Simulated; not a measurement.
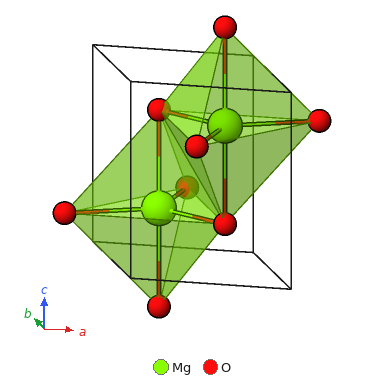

System: MgO, space group P6_3/mmc (No. 194). The picture shows the cell.

Structure:
```xyz
4
Lattice="3.5208 0.0000 0.0000 -1.7604 3.0491 0.0000 0.0000 0.0000 4.2382" Properties=species:S:1:pos:R:3 pbc="T T T"
Mg    1.7604    1.0164    3.1786
Mg    0.0000    2.0327    1.0595
O     1.7604    1.0164    1.0595
O     0.0000    2.0327    3.1786
```

Method: harmonic phonon frequencies at the irreducible points of a q mesh with atoms at rest in the given cell, q in fractions of the reciprocal cell vectors, no long-range term at q = 0, imaginary frequencies are negative, the first points where there are many; plane waves with PAW datasets. Level: PBE, no spin polarisation.

- wave cutoff: 420 eV
- k mesh: 6×6×6
- occupations: fixed
- pressure: 0 GPa
- phonon method: linear response
- q mesh: 2×2×2

What does the calculation give for the phonon frequencies at several wave vectors (in fractions of the reciprocal vectors of the given cell)?

No frequency is imaginary, so the structure is stable to these displacements at the wave vectors computed. The highest mode among the wave vectors computed lies at 573.5 cm⁻¹, at (0 0 −0.5) (at the zone centre itself the field of polar modes is left out).

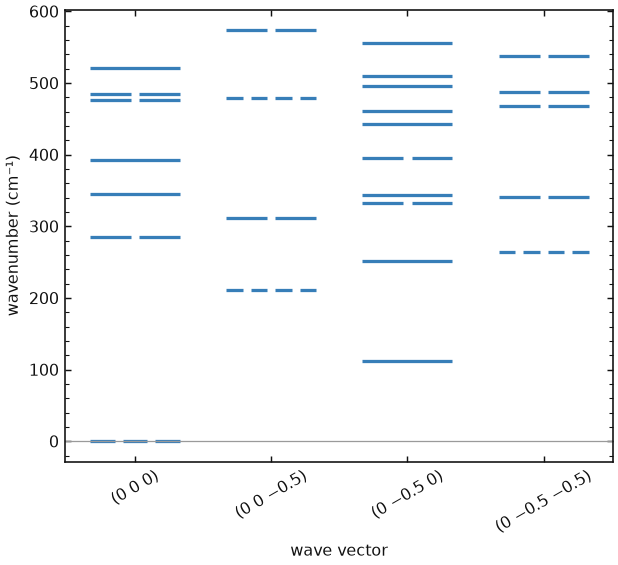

Imaginary frequencies are drawn as negative.

The PBE phonon run behind this needed 2.1 min (wall time) on one thread of Arm Neoverse V2, with a peak memory of 0.55 GiB. Command: `dft run input.yaml --threads 1 --pin off --max-ram 2560MiB --backend cpu --events-out ev --progress --plain --runs-dir out`. The host was shared, so the time is rough. The program was a development build.
